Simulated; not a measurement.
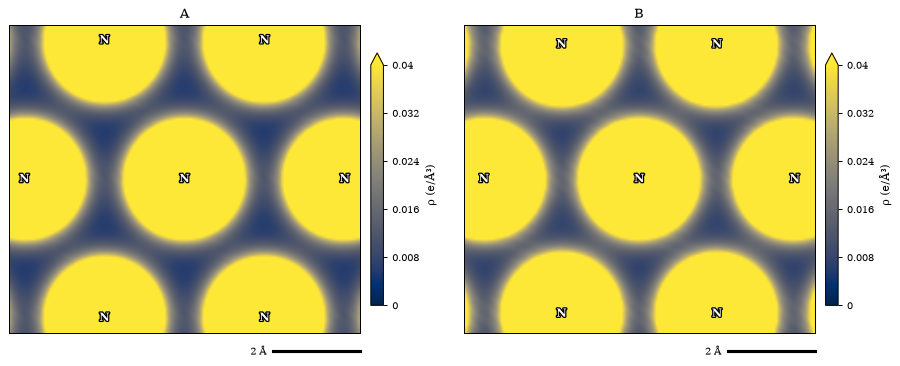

N. The valence pseudo-density of two cells that differ in size, on the (001) plane of each (indices in the axes of the calculation cell), at one length scale and on one colour scale: A has 34.6 Å³ an atom and B 31.6.

Space group P6₃/mmc; spin-polarised.

These are results of DFT LDA, scalar-relativistic, plane waves, PAW, not measurements.

The larger cell:

```
N
1.0
     3.68344    0.00000    0.00000
    -1.84172    3.18995    0.00000
     0.00000    0.00000    5.89000
N
2
Direct
  0.33333 0.66667 0.25000
  0.66667 0.33333 0.75000
```

The smaller cell: a = 3.575 Å, b = 3.575 Å, c = 5.713 Å, α = 90.00°, β = 90.00°, γ = 120.00°.

What does the compression do to the bonding and the properties?

Answer. From the larger cell to the smaller, one N–N contact goes from 3.68 to 3.57 Å, and the density at its midpoint from 0.01 to 0.02 e/Å³; the pressure goes from −0.3 to −0.3 GPa; the Kohn–Sham gap goes from 2.3 eV to 2.1 eV.

Timing: of two timed runs behind this (LDA single point; inputs of 2 atoms), the shorter needed 6.2 s of wall time and the longer 7 s, on one thread of Arm Neoverse V1. The hosts were shared, so the times are rough. The program was a development build.
